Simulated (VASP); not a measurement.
System: SnO₂, space group Pa-3, 12 atoms in the cell.

Space group Pa-3 (No. 205). a = 5.116 Å, b = 5.116 Å, c = 5.116 Å, α = 90.00°, β = 90.00°, γ = 90.00°
```json
{"atom": "Sn", "site": "4a", "symmetry": ".-3.", "x": "0.0000", "y": "0.5000", "z": "0.5000"}
{"atom": "O", "site": "8c", "symmetry": ".3.", "x": "0.3392", "y": "0.1608", "z": "0.8392"}
```

VASP 6.6.1; TB-mBJ, VASP PAW PBE potentials, release 64 (Sn_d, O), no spin polarisation, no spin-orbit coupling, 6×6×6 k mesh, 520 eV cutoff, Gaussian smearing of 0.02 eV.

What does the calculation give for the electronic structure? The path is Γ–X–M–Γ–R–X|M–R.

The material is gapped. The gap along this path is 2.57 eV and indirect, from the valence-band top between X and M to the conduction-band bottom at Γ; the smallest direct gap is 2.69 eV, at Γ. At X the top valence band lies only 0.03 eV lower. The top valence band spans 0.6 eV and the lowest conduction band 4.4 eV. The direct gaps are 7.53 eV at R, 5.50 eV at X and 6.74 eV at M.

The PAW data sets were made with another functional. This is a model potential built to give gaps, with no total energy. The usual form of SnO2 is rutile. The cell was derived from a database entry in an earlier step, so it needn't be the measured one.

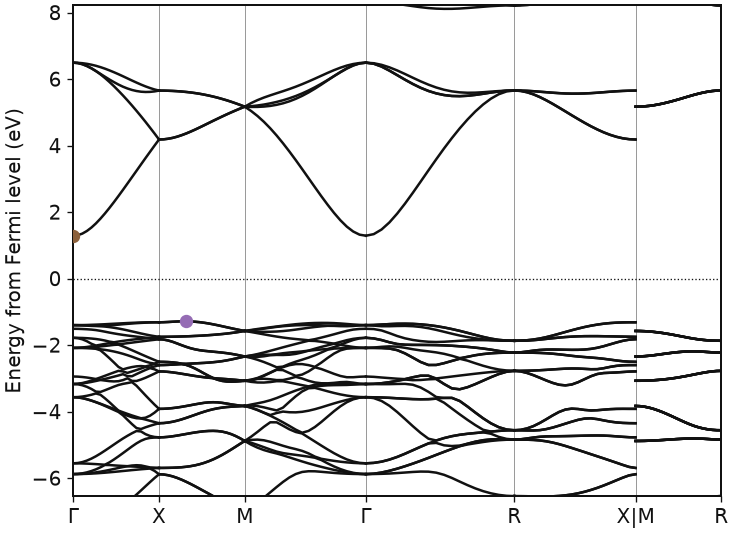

Band structure. Energies are counted from the Fermi level, put mid-gap where there is a gap.

Cost: the TB-mBJ band structure behind this (12 atoms in its input) took 14 min on one MPI rank of Intel Xeon 6975P-C (Granite Rapids). The command was `mpirun -np 1 vasp_std > vasp.out`. The host was shared with other jobs, which can slow a run.
